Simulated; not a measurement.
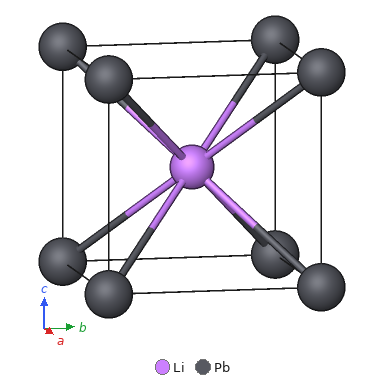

System: LiPb, space group Pm-3m (No. 221). The picture shows the cell.

Structure:
```
CELL_PARAMETERS angstrom
3.52200 0.00000 0.00000
0.00000 3.52200 0.00000
0.00000 0.00000 3.52200
ATOMIC_POSITIONS crystal
Li 0.50000 0.50000 0.50000
Pb 0.00000 0.00000 0.00000
```

Method: all atoms of one element of a crystal moved along a line, all else fixed, by plane-wave density functional theory with PAW datasets, free energies less that of the undisturbed cell; scalar-relativistic. Level: LDA, no spin polarisation.

```csv
setting,value
wave cutoff,420 eV
k mesh,14×14×14
occupations,Gaussian
smearing width,0.15 eV
k shift,"(0, 0, 0) (mesh steps)"
start,as given
moved element,Pb
direction,"(1, 0, 0) (Cartesian unit vector)"
```

Predict the energy change against displacement. The displacement takes the values −0.500, −0.250, 0.000, 0.375 Å.

The energy rises on both sides of the starting structure, which is therefore the lowest of these points. The energy change is 0.1700 eV/cell at displacement −0.500 Å and 0.0978 eV/cell at 0.375 Å; the lowest computed point is at displacement 0.000 Å (0.0000 eV/cell).

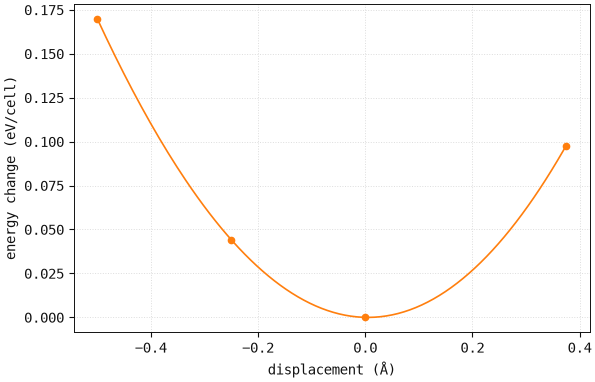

Limits of the calculation: reference crystal is not relaxed.

Run times: 4 of the runs behind this (LDA single point; inputs of 2 atoms) took 2.7 to 15 s of wall time each, on one thread (processor not recorded). Launch command: `dft run input.yaml --threads 1 --pin off --max-ram 1228MiB --backend cpu --events-out ev --progress --plain --runs-dir out`. The program was a development build.
